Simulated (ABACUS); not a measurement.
## Cd2TeSe: 7 runs along one coordinate

System: Cd2TeSe (P-4m2, 4 atoms in the cell).
Method: Kohn-Sham DFT of a periodic cell, PBEsol, PseudoDojo NC SR 0.4.1 PBEsol standard, no spin polarisation (ABACUS 3.10.1).

The 7 runs differ only in the geometry, by an even scaling of the cell at fixed fractional positions. The structure derives from a Materials Project entry.

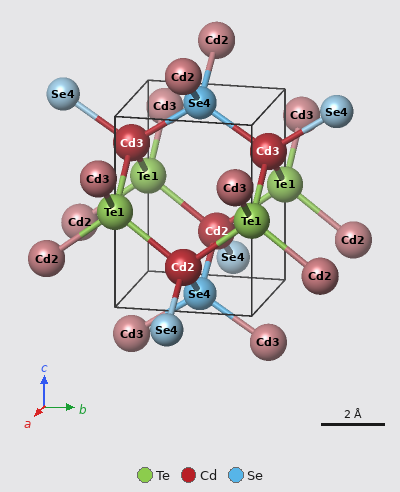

Figure 1. The structure of run 4 (ball-and-stick view of the cell of the calculation, seen slightly off an axis; neighbours outside the cell are drawn fainter; atoms are numbered from 1 in the order of the input).

### Input of run 4
```
INPUT_PARAMETERS
suffix              Cd2TeSe
calculation         scf
basis_type          pw
pseudo_dir          ./
symmetry            1
dft_functional      pbesol
ecutwfc             103
pseudo_rcut         7
nspin               1
nbands              44
ks_solver           dav
smearing_method     fd
smearing_sigma      0.00367493
scf_thr             1e-08
scf_nmax            100
mixing_type         broyden
mixing_beta         0.7
cal_force           1
cal_stress          1
kpar                4
```

### File STRU of run 4
```
ATOMIC_SPECIES
Te 127.6000 Te.upf
Cd 112.4140 Cd.upf
Se 78.9710 Se.upf

LATTICE_CONSTANT
1.8897261246

LATTICE_VECTORS
4.4998524900 0.0000000000 0.0000000000
0.0000000000 4.4998524900 0.0000000000
0.0000000000 0.0000000000 6.3264333400

ATOMIC_POSITIONS
Direct

Te
0.0
1
0.0000000000 0.0000000000 0.5000000000 1 1 1

Cd
0.0
2
0.0000000000 0.5000000000 0.2323151000 1 1 1
0.5000000000 0.0000000000 0.7676849000 1 1 1

Se
0.0
1
0.5000000000 0.5000000000 0.0000000000 1 1 1
```

### File KPT of run 4
```
K_POINTS
0
Gamma
6 6 4 0 0 0
```

Command:
```bash
OMP_NUM_THREADS=1 mpirun -np 4 abacus > log
```

Run 5 differs from it as follows:
```diff
-4.4998524900 0.0000000000 0.0000000000
-0.0000000000 4.4998524900 0.0000000000
-0.0000000000 0.0000000000 6.3264333400
+4.5296537061 0.0000000000 0.0000000000
+0.0000000000 4.5296537061 0.0000000000
+0.0000000000 0.0000000000 6.3683314706
```

### Results, with one run withheld

| run | volume per atom (Å³) | free energy per atom, from the lowest run given (meV) | pressure (GPa) | gap on the mesh (eV) |
| --- | --- | --- | --- | --- |
| 1 | 30.104 | 4.50 | 1.59 | 0.47 |
| 2 | 30.744 | 0.21 | 0.51 | 0.42 |
| 3 | 31.385 | 0.00 | −0.45 | 0.38 |
| 4 | 32.025 | 3.40 | −1.30 | 0.34 |
| 5 | 32.666 | ? | ? | ? |
| 6 | 33.306 | 19.47 | −2.73 | 0.26 |
| 7 | 33.947 | 31.46 | −3.32 | 0.22 |

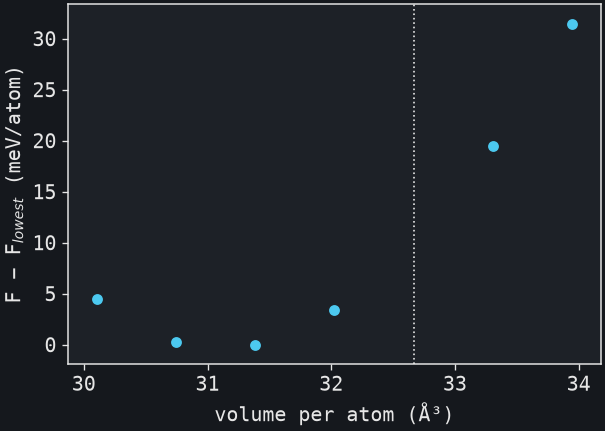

Figure 2. Free energy per atom of the runs given; the dotted line marks run 5.

What should run 5 give?

A cubic polynomial in V^(−2/3) (the Birch–Murnaghan form), fitted to the 6 runs given, misses them by under 0.01 meV per atom. With x = V^(−2/3) − 0.09948 Å⁻², it reads F = 2.2751 − 3219.1 x + 9.6887e+05 x² + 4.0621e+06 x³ (meV per atom). At run 5 it gives 10.02 meV per atom, and the run itself gives 10.01. The slope of the fit gives a pressure −dF/dV of −2.02 GPa there, and the run prints −2.05 GPa. The fit has its minimum at 31.097 Å³ per atom, where V d²F/dV² gives 46.3 GPa. Cell shape and fractional positions are held, so this is the stiffness under even scaling; the relaxed bulk modulus wasn't computed. The gap on the mesh goes, without turning, from 0.47 eV in run 1 to 0.22 eV in run 7; run 5 has 0.30 eV. These are gaps of this functional on this mesh, which can miss the band edges; they aren't the measured gap.

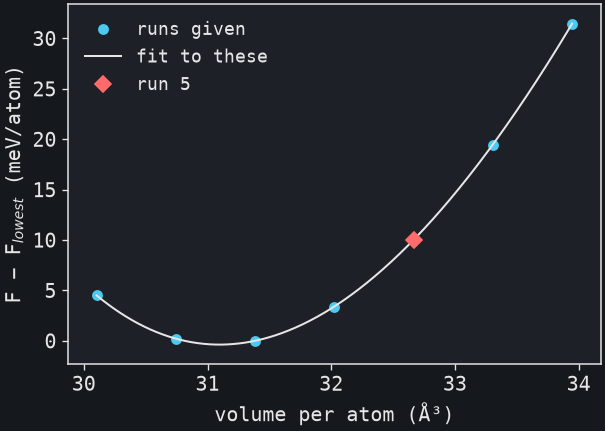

Figure 3. The fit and the withheld run.

### Some lines of the output (run 5)
```
[...]
                             Volume (A^3) = 130.664
 E_Fermi        0.5119454554         6.9653752585
 E_Fermi        0.5230745800         7.1167947668
 E_Fermi        0.5211607041         7.0907551488
 E_Fermi        0.5207808342         7.0855867544
 E_Fermi        0.5211807341         7.0910276716
 E_Fermi        0.5212911641         7.0925301485
 E_Fermi        0.5213078379         7.0927570081
 E_KS(sigma->0) -1152.5411212670     -15681.1264285400
 E_Fermi        0.5213273894         7.0930230193
 final etot is -15681.126699 eV
 EFERMI = 7.0930230193 eV
 TOTAL-PRESSURE: -20.520033 KBAR
 !FINAL_ETOT_IS -15681.1266988972729450 eV
```

Time and hardware: 7 timed runs behind this (PBEsol equation of state; inputs of 4 atoms) needed 2 to 3 min of wall time each (median 2.7 min), on 4 MPI ranks of Intel Xeon Platinum 8259CL (Skylake/Cascade Lake). The hosts were shared with other jobs.
